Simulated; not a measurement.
Consider Ca$_{4}$ZnSb$_{2}$O.

The calculation's input:

```
crystal:
  lattice:
    - [-2.3676692784, 2.3676692784, 8.3347672201]
    - [2.3676692784, -2.3676692784, 8.3347672201]
    - [2.3676692784, 2.3676692784, -8.3347672201]
  atoms:
    - { symbol: Ca, position: [0.5022611714, 0.0022611714, 0.5] }
    - { symbol: Ca, position: [-0.0022611714, 0.4977388286, 0.5] }
    - { symbol: Ca, position: [0.345382333, 0.345382333, 0.0] }
    - { symbol: Ca, position: [0.654617667, 0.654617667, 0.0] }
    - { symbol: Sb, position: [0.1350716216, 0.1350716216, 0.0] }
    - { symbol: Sb, position: [0.8649283784, 0.8649283784, 0.0] }
    - { symbol: O, position: [0.5, 0.5, 0.0] }
    - { symbol: Zn, position: [0.25, 0.75, 0.5] }
basis:
  ecutwfc: 420
kpoints:
  mp_grid: { grid: [10, 10, 10] }
hamiltonian:
  xc: pbe
  dispersion: d3bj
scf:
  occupations: { method: gaussian, width: 0.1 }
output:
  forces: true
  stress: true
  eigenvalues: true
  write_density: true
  write_potential: true
  elf: true
  volumetric_format: npy
relax:
  adjacent_minimum: "off"
  f_tol: 0.025
  max_steps: 70
  cell: { stress_tol: 0.12 }
```

Run with:

```sh
dft run input.yaml --threads 2 --pin off --max-ram 5120MiB --backend cpu --events-out ev --progress --plain --runs-dir out
```

Below, planes, directions and counts refer to the conventional cell (a = 4.73 Å, b = 4.73 Å, c = 16.74 Å, α = 90.00°, β = 90.00°, γ = 90.00°).

The fields are those of the relaxed geometry.

Space group I-4m2.

Theory: DFT PBE+D3(BJ), scalar-relativistic, plane waves, PAW.

> Predict the valence pseudo-density and electron localisation function between the atoms.

Ca–O (2.36 Å): ρ at the midpoint is about 0.28 e/Å³; the ELF peaks at about 0.85 in the valence shell of O, 0.6 Å from its nucleus, and drops to about 0.05 between the two atoms; no localised pair shows between them.
Zn–Sb (3.05 Å): ρ is about 0.21 e/Å³ halfway; the ELF is about 0.45 at the midpoint.
Ca–Sb (3.24 Å): ρ is about 0.16 e/Å³ halfway, with its minimum of 0.13 e/Å³ about 1.4 Å from Ca; the ELF peaks at about 0.65 in the valence shell of Sb, 1.4 Å from its nucleus, and is about 0.50 at the midpoint.
Ca–O (2.59 Å): ρ at the midpoint is about 0.17 e/Å³; the ELF is about 0.05 at the midpoint (no shared electron pair shows on this line).

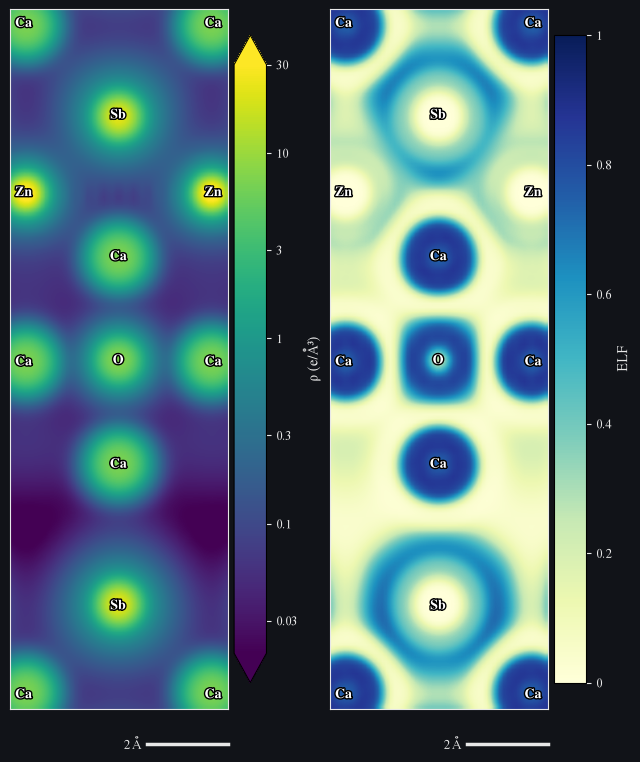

Computed valence pseudo-density and electron localisation function on the (100) plane of the conventional cell, in this order. 

The PBE+D3(BJ) cell relaxation behind this (8 atoms in its input) took 4.6 min of wall time on 2 threads of Arm Neoverse V1, with a peak memory of 0.98 GiB. The host was shared, so the time is rough. The program was a development build.
